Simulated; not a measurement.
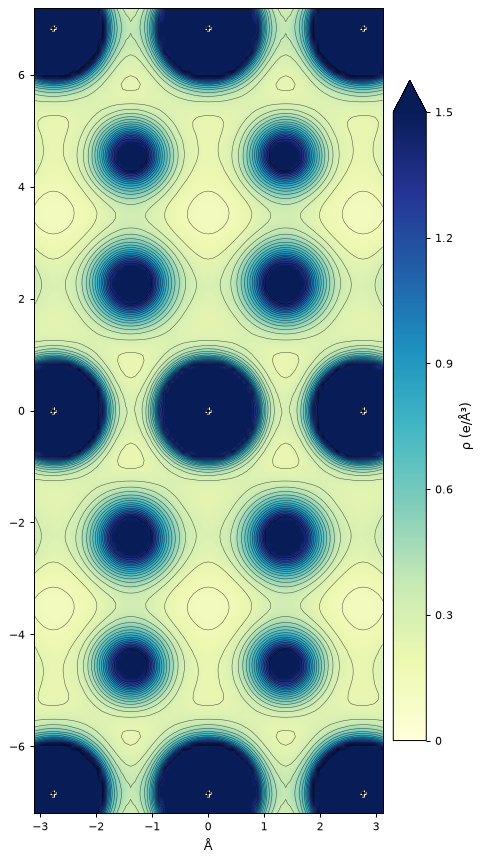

The valence pseudo-density on a plane through atoms (crosses mark nuclei in the plane).

Method: Kohn-Sham DFT of a periodic cell, PBE, built-in PAW.

Candidates:
A. CaHBr, a = 3.88 Å, b = 3.88 Å, c = 7.96 Å, α = 90.00°, β = 90.00°, γ = 90.00°. Space group P4/nmm; not relaxed (largest force 1.1 eV/Å).
B. ZrO₂, a = 5.02 Å, b = 5.02 Å, c = 5.02 Å, α = 90.00°, β = 90.00°, γ = 90.00°. Space group Fm-3m; a cell that goes back to a database of computed crystals (as listed there, or changed since), not necessarily the ambient phase; computed pressure about 15 GPa in this cell.
C. PdPt, a = 2.77 Å, b = 2.77 Å, c = 13.68 Å, α = 90.00°, β = 90.00°, γ = 120.00°. Space group R-3m; a cell that goes back to a database of computed crystals (as listed there, or changed since), not necessarily the ambient phase; computed pressure about 4 GPa in this cell.

Q: Which candidate gave the map?

A: Candidate C: PdPt on the (100) plane of the conventional cell, which holds Pt and Pd. Pt–Pt (2.77 Å): the density is about 0.38 e/Å³ at the midpoint. Pd–Pd (2.77 Å): the density is about 0.29 e/Å³ at the midpoint.

Run times: 3 timed runs behind this (PBE single point; inputs of 2 to 6 atoms) took 1.1 to 5.5 s of wall time each, on one thread of Intel Xeon at 2.3 GHz. Launch command: `dft run input.yaml --threads 1 --pin off --max-ram 3584MiB --backend cpu --events-out ev --progress --plain --runs-dir out`. The hosts were shared, so the times are rough. The program was a development build.
